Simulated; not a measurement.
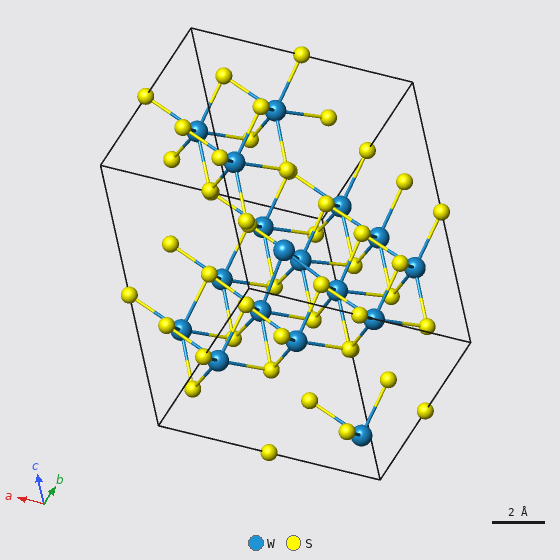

Shown here is a ball-and-stick view of the crystal, taken from a general direction. One supercell is framed, with atoms on its boundary repeated. The host is WS2, in a cell of 48 sites, and the cell carries a charge of +1.

**Where does the cell differ from the host, and how?**

Tungsten on a sulfur site (an antisite). It is bonded to three W in a trigonal pyramidal arrangement at about 2.6 Å. Not all metal-metal contacts are counted.

The numbers come from DFT PBE, scalar-relativistic, plane waves, PAW, using a kinetic-energy cutoff of 420 eV, 2×2×2 k-mesh, Gaussian smearing of 0.01 eV, collinear spins.

**Does the defect carry a magnetic moment?**

Yes, 1.0 μB in the cell.

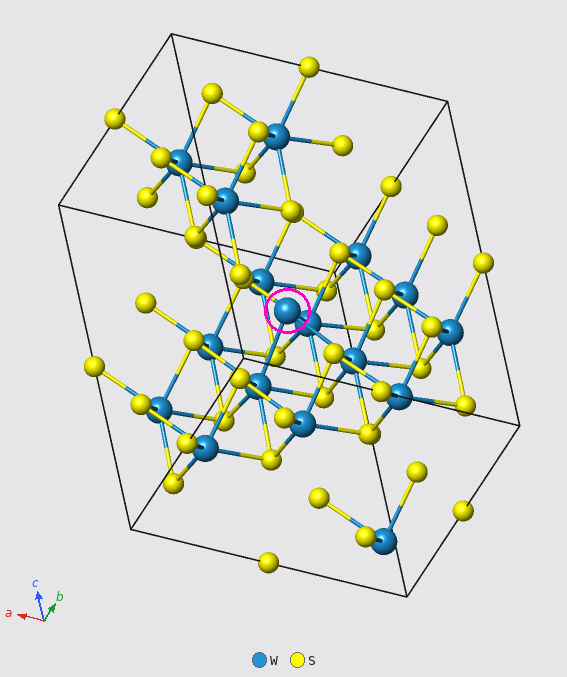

The same cell with a ring at the defect's site.

The atoms were relaxed in the host's cell with DFT PBE, scalar-relativistic, plane waves, PAW.

Time and hardware: a run of the PBE relaxation behind this (48 atoms in its input) needed 2.3 min of wall time on 4 threads of Intel Xeon Platinum 8559C (Emerald Rapids), with a peak memory of 4.7 GiB. The machine was shared, so the time is rough. The program was a development build.
